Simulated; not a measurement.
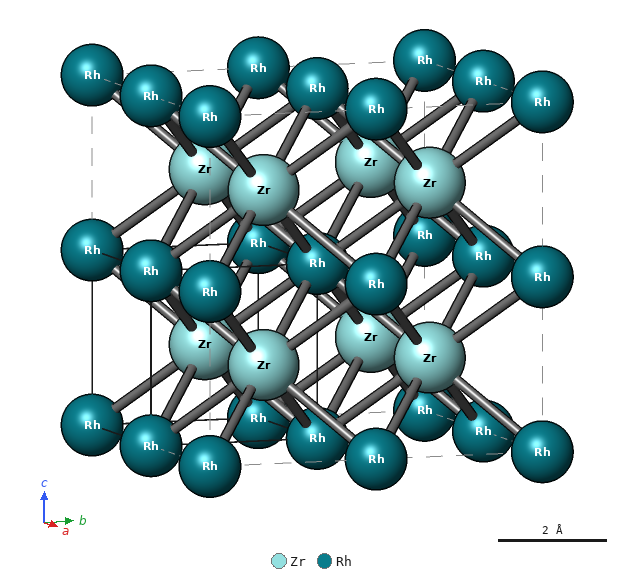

The image is a ball-and-stick drawing of a crystal, viewed slightly off an axis. The solid box is one conventional unit cell, and 2×2×2 cells are shown. Cell: a = 3.295 Å, b = 3.295 Å, c = 3.295 Å, α = 90.00°, β = 90.00°, γ = 90.00°.

- The structure is one of ZrRh.
- Its lattice is primitive cubic, its space group Pm-3m (No. 221).
- It adopts the structure known as caesium chloride (CsCl, B2) type.
- Content of the cell: 1 Zr, 1 Rh (Z = 1).
- Zr is coordinated by eight Rh in a cubic arrangement at about 2.9 Å. The Rh atoms are each bonded to eight Zr in a cubic arrangement at about 2.9 Å. Some metal-metal contacts may not be counted.
- The bonds build a three-dimensional framework.

Provenance: a structure as deposited in the Crystallography Open Database. A relaxation with DFT PBE, scalar-relativistic, plane waves, PAW gave the geometry drawn.

Time and hardware: a run of the PBE cell relaxation behind this (2 atoms in its input) took 23 s (wall time) on one thread of Arm Neoverse V1. The host was shared, so the time is rough. The program was a development build.
